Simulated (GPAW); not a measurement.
# O (Fmmm) in GPAW: single point with RPBE

Aim: the single point of O with RPBE.

Program: GPAW 26.7.0. These are calculated values, not measurements. Logs are shortened: lines on timing, memory, paths and dates and some standing lists are left out, and cuts for length are marked. The log counts tension as positive stress, the text compression.

## (1) The structure

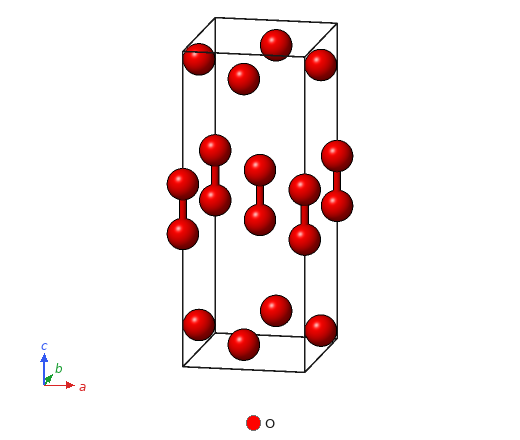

The structure, seen slightly off an axis (oxygen red).

## (2) Single point, RPBE

run.py

```python
from ase import Atoms
from ase.dft.bandgap import bandgap
from ase.io import write
from ase.units import GPa
from gpaw import GPAW, PW

atoms = Atoms(['O', 'O'],
              cell=[[0.0, 1.889885, 3.898837],
                    [1.501773, 0.0, 3.898837],
                    [1.501773, 1.889885, 0.0]],
              scaled_positions=[[0.578902, 0.578902, 0.421098],
                                [0.421098, 0.421098, 0.578902]],
              pbc=True)

calc = GPAW(mode=PW(600),
            xc='RPBE',
            kpts={'size': (9, 9, 9), 'gamma': True},
            occupations={'name': 'fermi-dirac', 'width': 0.05},
            nbands=14,
            convergence={'density': 1e-05, 'energy': 1e-05},
            maxiter=80,
            txt='gpaw.txt')
atoms.calc = calc
energy = atoms.get_potential_energy()
forces = atoms.get_forces()
stress = atoms.get_stress()
calc.write('gs.gpw')
write('result.traj', atoms)
print(f'Energy: {energy:.6f} eV')
print('Forces (eV/A):')
print(forces.round(4))
print('Stress (GPa):', (stress / GPa).round(3))
print('Fermi level:', round(calc.get_fermi_level(), 4), 'eV')
print(f'Gap: {bandgap(calc)[0]:.4f} eV, direct: {bandgap(calc, direct=True)[0]:.4f} eV')
```

Potentials or basis: the program's PAW data sets (release 1.2.1) made for this functional, pw.

Command:

```console
$ OMP_NUM_THREADS=1 python run.py
```

gpaw.txt:

```text
__  _  _
 | _ |_)|_||  |
 |__||  | ||/\| - 26.7.0

Input parameters:
  mode=PW(ecut=600.0),
  convergence={'density': 1e-05, 'energy': 1e-05},
  kpts=MonkhorstPack(size=(9, 9, 9), gamma=True),
  maxiter=80,
  nbands=14,
  occupations=Occupations(name='fermi-dirac', width=0.05),
  xc=XC(name='RPBE')

Diagonalizing LCAO Hamiltonian
Converting LCAO to pw mode

       O

       O

Atoms  # Å, Bohr magnetons
|   | symbol |        x |        y |        z |    initial magnetic moments |
|---|--------|----------|----------|----------|-----------------------------|
| 0 |      O | 1.501773 | 1.889885 | 4.514089 | ( 0.0000,  0.0000,  0.0000) |
| 1 |      O | 1.501773 | 1.889885 | 3.283585 | ( 0.0000,  0.0000,  0.0000) |

Unit cell  # Å
| periodic |        x |        y |        z |  lengths |    angles |
|----------|----------|----------|----------|----------|-----------|
|      yes | 0.000000 | 1.889885 | 3.898837 | 4.332735 | 77.078246 |
|      yes | 1.501773 | 0.000000 | 3.898837 | 4.178068 | 70.031910 |
|      yes | 1.501773 | 1.889885 | 0.000000 | 2.413915 | 32.889844 |

Number of symmetries: 8
Symmetry operations  # r_c * U_cc + t_c -> r_c
|   | kind |            matrix            |
|---|------|------------------------------|
| 0 |  σ   |  1, 0, 0,  1, 0,-1,  1,-1, 0 |
| 1 |  E   |  1, 0, 0,  0, 1, 0,  0, 0, 1 |
| 2 |  C2  |  0, 1,-1,  1, 0,-1,  0, 0,-1 |
| 3 |  σ   |  0, 1,-1,  0, 1, 0, -1, 1, 0 |
| 4 |  C2  |  0,-1, 1,  0,-1, 0,  1,-1, 0 |
| 5 |  σ   |  0,-1, 1, -1, 0, 1,  0, 0, 1 |
| 6 |  i   | -1, 0, 0,  0,-1, 0,  0, 0,-1 |
| 7 |  C2  | -1, 0, 0, -1, 0, 1, -1, 1, 0 |

BZ-sampling:
  Number of BZ points: 729
  Number of IBZ points: 125

  Monkhorst-Pack size: [9, 9, 9]
  Monkhorst-Pack shift: [0, 0, 0]

K-points  # in reciprocal-cell coordinates
|     |                                coordinates |     weight |
|-----|--------------------------------------------|------------|
|   0 | (  0.00000000,   0.00000000,   0.00000000) | 0.00137174 |
|   1 | (  0.00000000,   0.11111111,   0.11111111) | 0.00274348 |
|   2 | (  0.00000000,   0.22222222,   0.22222222) | 0.00274348 |
|   3 | (  0.00000000,   0.33333333,   0.33333333) | 0.00274348 |
|   4 | (  0.00000000,   0.44444444,   0.44444444) | 0.00274348 |
|   5 | (  0.11111111,  -0.44444444,  -0.44444444) | 0.00548697 |
|   6 | (  0.11111111,  -0.33333333,  -0.44444444) | 0.00548697 |
|   7 | (  0.11111111,   0.00000000,   0.11111111) | 0.00274348 |
|   8 | (  0.11111111,   0.11111111,   0.00000000) | 0.00274348 |
|   9 | (  0.11111111,   0.11111111,   0.11111111) | 0.01097394 |
| ... |                                            |            |
| 124 | (  0.44444444,   0.44444444,   0.44444444) | 0.01097394 |

Plane wave coefficients: 752
Cutoff: 600.0 eV

Spin-components: 1 (collinear spins)
Bands:           14
Projectors:      10
Spin-degeneracy: 2
Datatype:        complex128

Density:
  Valence electrons: 12.0
  Components: 1
  Grid points: [25 25 25]
  Charge: 0.0  # |e|

Potential:
  Grid points: [25 25 25]

species:
  O:
    name:    Oxygen
    Z:       8.0
    valence: 6
    core:    2
    charge:  0.0  # [|e|]
    compensation charges:
      type: gauss
      rc: 0.21  # [Å]
      lmax: 2
    cutoffs:
      filter: 1.17  # [Å]
      core: 0.83  # [Å]
    projectors
    | kind |    occ | energy [eV] | rcut [Å] |
    |------|--------|-------------|----------|
    |   2s |  2.000 |     -24.041 |    0.688 |
    |   2p |  4.000 |      -8.984 |    0.598 |
    |    s |        |       3.170 |    0.688 |
    |    p |        |      18.228 |    0.598 |
    |    d |        |       0.000 |    0.619 |

    Using partial waves for O as LCAO basis

Reference energy: -4085.958367  # eV

eigensolver:
  PPCG
  Converge bands: occupied
  niter=2

density mixing:
  MSR1-Mixer
  Pratt-step length: 0.05
  Maximum mixing coefficient: 0.75
  Old densities: 10
  SVD Regularization: 0.005
  Good broyden scale: 1.0
  Trust region scale: 1.0
  Backstep threshold: 4.0
  History deletion threshold: 6.0
  Fourier metric: weight=20.0, sigma=0.015

occupation numbers:
  Fermi-Dirac:
    width: 0.0500  # eV

poisson solver:
  ecut: 4800.0  # eV

xc functional:
  name: RPBE with 2 nearest neighbor stencil

convergence criteria:
- Maximum integral of absolute [dens]ity change: 1e-05 electrons / valence electron
- Maximum [total energy] change in last 3 cyles: 1e-05 eV / valence electron
- Maximum integral of absolute [eigenst]ate change: 4e-08 eV^2 / valence electron
maximum number of iterations: 80

SCF iterations
|iter     | |      energy | eigst |  dens |
|---------|-|-------------|-------|-------|
|iter:   1| |   -9.636018 | +0.20 |       |
|iter:   2| |   -9.607135 | -2.14 | -1.18 |
|iter:   3| |   -9.434726 | -1.76 | -1.22 |
|iter:   4| |   -9.435199 | -3.25 | -1.81 |
|iter:   5| |   -9.435564 | -4.54 | -2.33 |
|iter:   6| |   -9.435579 | -6.21 | -3.23 |
|iter:   7| |   -9.435579c| -7.04 | -3.81 |
|iter:   8| |   -9.435579c| -7.78c| -4.86 |
|iter:   9| |   -9.435579c| -8.17c| -5.31c|

Converged in 9 steps
Energy contributions relative to reference atoms: (reference = -4085.958367)

Energy contributions:
  Kinetic:          11.768823
  Coulomb:         -13.289066
  Zero:              0.308833
  External:          0.000000
  Xc:               -8.219726
  Entropy:          -0.008887
  Spinorbit:         0.000000
  ----------------------------
  Free energy:      -9.440023
  Extrapolated:     -9.435579

dipole moment: (0.000001, 0.000001, 0.000002)  # |e|*Ang

Fermi level: 1.685
Eigenvalues  # (at kpt = [0.000, 0.000, 0.000])
| band index |      eig [eV] | occ [0-2] |
|------------|---------------|-----------|
|          0 |       -25.355 |     2.000 |
|          1 |       -13.250 |     2.000 |
|          2 |        -6.917 |     2.000 |
|          3 |        -3.406 |     2.000 |
|          4 |        -2.963 |     2.000 |
|          5 |         2.794 |     0.000 |
|          6 |         3.176 |     0.000 |
|          7 |        11.939 |     0.000 |
|          8 |        12.065 |     0.000 |
|          9 |        14.717 |     0.000 |
|         10 |        20.449 |     0.000 |
|         11 |        22.914 |     0.000 |
|         12 |        28.402 |     0.000 |
|         13 |        33.449 |     0.000 |

No gap
No difference between direct/indirect transitions

Forces  # eV/Ang
|        x |        y |        z |
|----------|----------|----------|
|  0.00000 | -0.00000 | -0.98061 |  # O    0
| -0.00000 |  0.00000 |  0.98061 |  # O    1

Stress tensor  # eV/Ang^3
|         x |         y |         z |
|-----------|-----------|-----------|
|  0.012629 |  0.000000 | -0.000000 |
|  0.000000 |  0.025275 | -0.000000 |
| -0.000000 | -0.000000 |  0.071856 |

# Writing to gs.gpw (mode='')
```

Run time: 42 s. Hardware: 1 thread of Arm Neoverse V1, shared host; peak memory 0.17 GiB.

What came out:

```
Free energy            : -9.4400 eV
Pressure               : -5.9 GPa
Largest force          : 0.981 eV/Å
Band gap on the k mesh : none (metal or under the smearing width)
```

Forces in eV/Å, atoms in the order of the input:
```
O    0.000  0.000 -0.981
O    0.000  0.000  0.981
```

Levels at points of the mesh, in eV from the Fermi level:
| k point | band 3 | band 4 | band 5 | band 6 | band 7 | band 8 | band 9 | band 10 |
| --- | --- | --- | --- | --- | --- | --- | --- | --- |
| (0.00, 0.00, 0.00) | -8.60 | -5.09 | -4.65 | 1.11 | 1.49 | 10.25 | 10.38 | 13.03 |

Caveat: the cutoff is short for stress and forces, so pressures can be off by a GPa or more; spin is off for a triplet molecule; the program warned that so skewed a cell can give wrong results.
